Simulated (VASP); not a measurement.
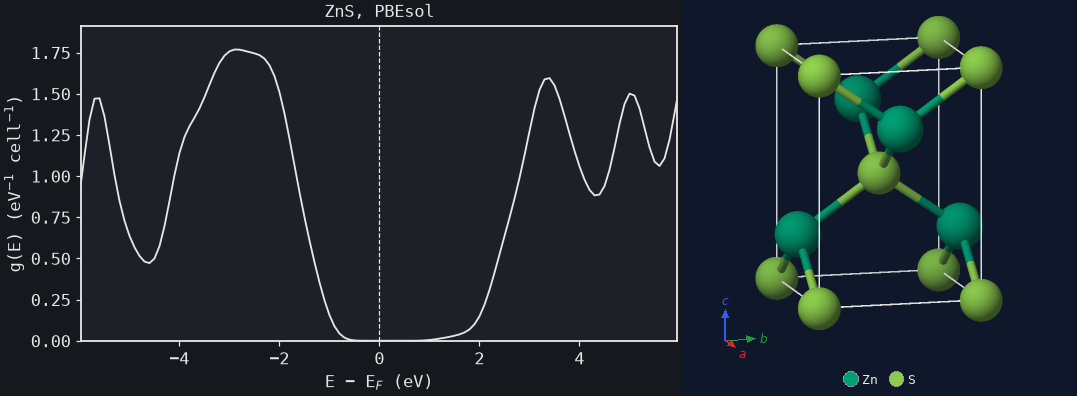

Density of states, beside the structure. Energies are counted from the Fermi level, put mid-gap where there is a gap. The DOS curve is built from the levels of the k mesh with Gaussians 0.55 eV wide, which also blur the band edges; ripples of that width can come from the mesh.

System: ZnS, space group Imm2, 2 atoms in the primitive cell; a = 3.84 Å, b = 5.44 Å, c = 3.82 Å, α = 135.34°, β = 59.80°, γ = 90.00°.

Computed with VASP 6.6.1: PBEsol, VASP PAW PBE potentials, release 64 (Zn, S), no spin polarisation, no spin-orbit coupling, 18×18×18 k mesh, 520 eV cutoff.

Metal or insulator, going by the density of states?

There is a gap; over the k points computed it is 1.91 eV (direct to within 0.02 eV).

The PAW data sets were made with another functional. LDA, GGA and most meta-GGA functionals understate gaps. The cell was derived from a database entry in an earlier step, so it needn't be the measured one.

The PBEsol band structure behind this (2 atoms in its input) took 6.2 min of wall time on one MPI rank of Intel Xeon 6975P-C (Granite Rapids). The command was `mpirun -np 1 vasp_std > vasp.out`. The host was shared with other jobs.
